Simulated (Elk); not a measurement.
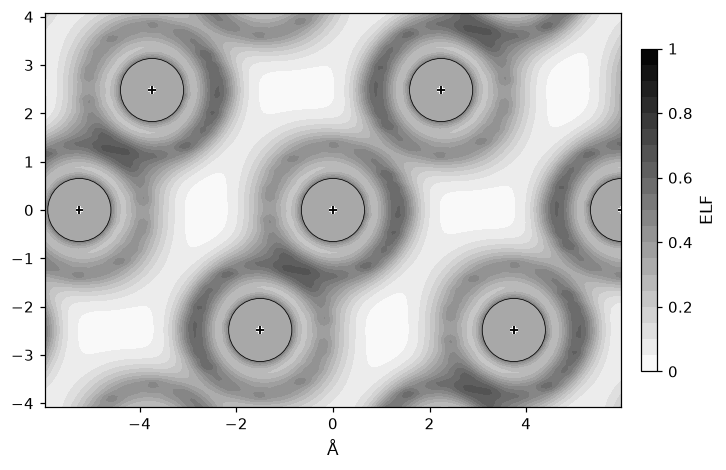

The ELF on a plane through atoms (crosses mark nuclei in the plane; grey discs cover the cores).

Theory: Elk 11.2.3 (patched build), DFT, PBE, all-electron APW+lo, Dirac cores, scalar-relativistic bands.

Candidates:
A. Ag, a = 4.09 Å, b = 4.09 Å, c = 4.09 Å, α = 90.00°, β = 90.00°, γ = 90.00°. Space group Fm-3m.
B. Sb, a = 4.30 Å, b = 4.30 Å, c = 11.23 Å, α = 90.00°, β = 90.00°, γ = 120.00°. Space group R-3m.

Question: Which candidate gave the map?

Answer: Candidate B: Sb on the (110) plane of the conventional cell, which holds Sb. Sb–Sb (2.90 Å): the ELF peaks at about 0.65 between the atoms.

Of two timed runs behind this, the shorter took 44 s of wall time and the longer 58 s, on one thread of Arm Neoverse N1 or Intel Xeon 6975P-C (Granite Rapids). The hosts were shared, so the times are rough.
